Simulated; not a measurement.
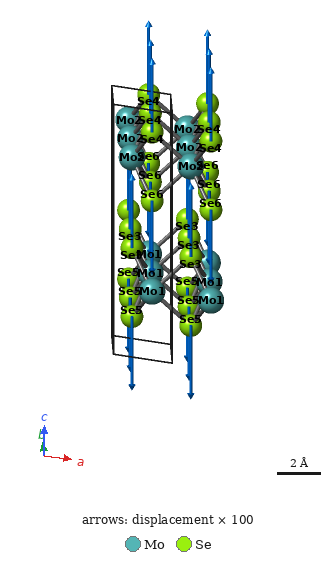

A relaxation of a crystal of MoSe₂ (set up in P6_3/mmc). The starting structure is drawn; blue arrows show the displacements, 100 times their true length.

A ball-and-stick model of the cell of the calculation, repeated 2 × 3 × 1 with one cell outlined, seen from a free direction.

Theory: DFT PBE+D3(BJ), scalar-relativistic, plane waves, PAW; settings changed.

Input file:
```yaml
crystal:
  lattice:
    - [3.1296108215, 0.0, 0.0]
    - [-1.5648054108, 2.7103224754, 0.0]
    - [0.0, 0.0, 12.1646722914]
  atoms:
    - { symbol: Mo, position: [0.6666666667, 0.3333333333, 0.25] }
    - { symbol: Mo, position: [0.3333333333, 0.6666666667, 0.75] }
    - { symbol: Se, position: [0.3333333333, 0.6666666667, 0.3875009185] }
    - { symbol: Se, position: [0.6666666667, 0.3333333333, 0.8875009185] }
    - { symbol: Se, position: [0.3333333333, 0.6666666667, 0.1124990815] }
    - { symbol: Se, position: [0.6666666667, 0.3333333333, 0.6124990815] }
basis:
  ecutwfc: 420
kpoints:
  mp_grid: { grid: [9, 9, 2] }
hamiltonian:
  xc: pbe
  dispersion: d3bj
scf:
  occupations: { method: gaussian, width: 0.02 }
  lower_state_search: light
  mixing: { preconditioner: ldos }
  initial_density: { chi_scale: 0.3 }
output:
  forces: true
  eigenvalues: true
  stress: true
relax:
  adjacent_minimum: "off"
  f_tol: 0.008
  max_steps: 40
```

Command:
```bash
dft run input.yaml --threads 1 --pin off --max-ram 2560MiB --backend cpu --events-out ev --progress --plain --runs-dir out
```

Q: What happened in the run?

A: Over 3 accepted moves (4 points after the start) the energy falls by 9.0 meV per atom. The largest force component goes from 0.76 to 0.0029 eV/Å. 1 step only repeated the SCF at the same geometry. The largest moves, 0.036 Å, are those of Se3, Se4, Se5 and Se6. Se6 goes along −c. Mo stays in place. The cell doesn't change. Among the contacts that change: Mo1–Se3 2.462 → 2.487 Å. The space group stays P6_3/mmc (No. 194). Cost: 46 s on 1 thread of Intel(R) Xeon(R) Platinum 8259CL CPU @ 2.50GHz (Skylake/Cascade Lake), with other jobs on the host, peak memory 0.48 GiB.
